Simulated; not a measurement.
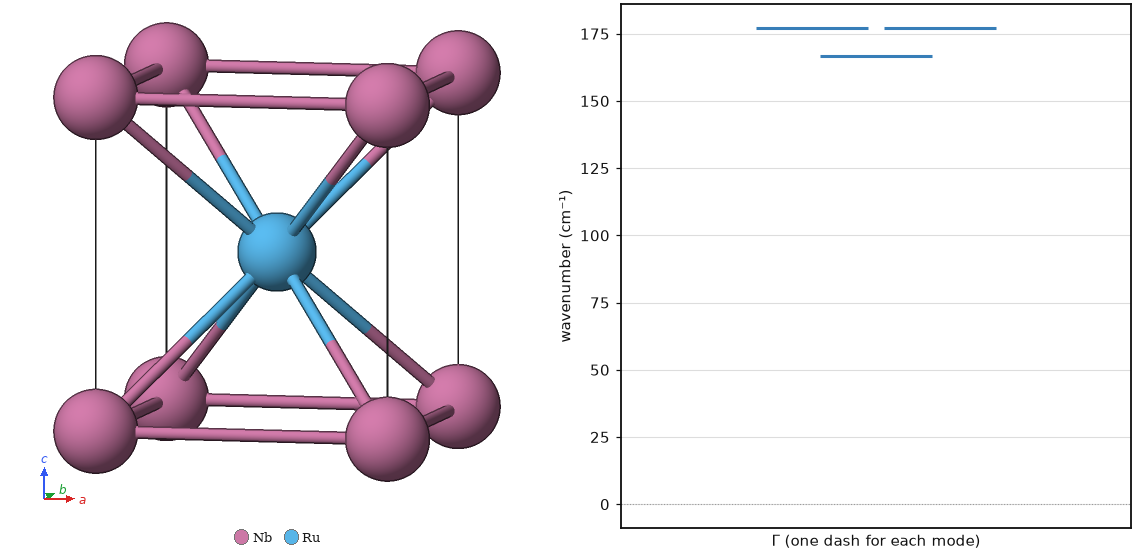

The plot gives the computed zone-centre optical phonon frequencies (the three acoustic modes are left out) for NbRu, space group P4/mmm (No. 123). The conventional cell is drawn beside the plot.

Structure:
```yaml
crystal:
  lattice:
    - [2.97133, 0.00000, 0.00000]
    - [0.00000, 2.97133, 0.00000]
    - [0.00000, 0.00000, 3.32596]
  atoms:
    - { symbol: Nb, position: [0.00000, 0.00000, 0.00000] }
    - { symbol: Ru, position: [0.50000, 0.50000, 0.50000] }
```

Computed with an electronic-structure code: harmonic phonon frequencies at the zone centre with atoms at rest in the given cell, without the long-range term of polar modes, the three translations left out, imaginary frequencies are negative; plane waves with PAW datasets, Γ-centred k mesh. Level: LDA, no spin polarisation.

- wave cutoff: 420 eV
- k mesh: 14×14×12
- occupations: Fermi–Dirac
- smearing width: 0.15 eV
- pressure: 10 GPa
- phonon method: linear response

**Is the structure dynamically stable by these modes?**

No frequency is imaginary, so the structure is stable to these displacements (zone-boundary modes weren't tested here).

**What is the highest frequency?**

The highest mode lies at 177.2 cm⁻¹.

Limits of the calculation: metal sensitive to the k mesh.

Cost: the LDA phonon run behind this took 95 s of wall time on one thread of Arm Neoverse V1, with a peak memory of 0.95 GiB. Command: `dft run input.yaml --threads 1 --pin off --max-ram 3072MiB --backend cpu --events-out ev --progress --plain --runs-dir out`. The host was shared, and the program was a development build.
